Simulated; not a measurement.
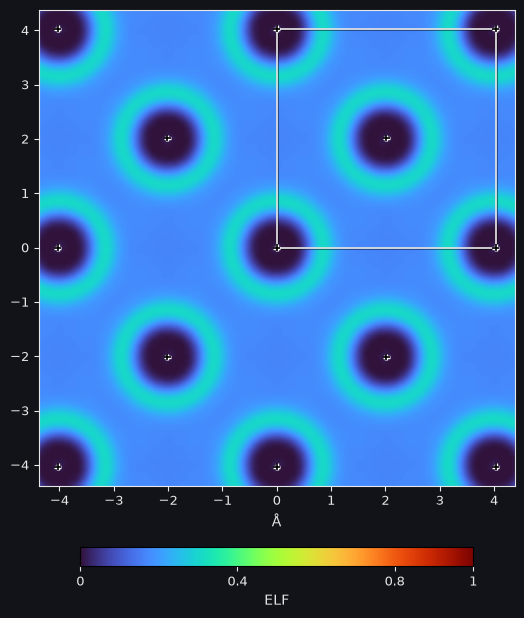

The ELF on a plane through atoms (crosses mark nuclei in the plane).

The calculation used Kohn-Sham DFT of a periodic cell, PBEsol, JTH PAW.

Candidates:
A. Ag, a = 4.03 Å, b = 4.03 Å, c = 4.03 Å, α = 90.00°, β = 90.00°, γ = 90.00°. Space group Fm-3m.
B. MoPt, a = 2.84 Å, b = 2.84 Å, c = 4.56 Å, α = 90.00°, β = 90.00°, γ = 120.00°. Space group P-6m2; a structure from a database of computed crystals, not necessarily the ambient phase; computed pressure about −15 GPa in this cell.

Which candidate gave the map?

Answer. Candidate A: Ag on the (010) plane of the conventional cell, which holds Ag. Ag–Ag (2.85 Å): the ELF is about 0.20 at the midpoint: no shared electron pair shows on this line.

Timing: of two timed runs behind this (PBEsol single point), the shorter took 2.2 s of wall time and the longer 16 s, on 2 threads of Arm Neoverse V2. The hosts were shared with other jobs. The program was a development build.
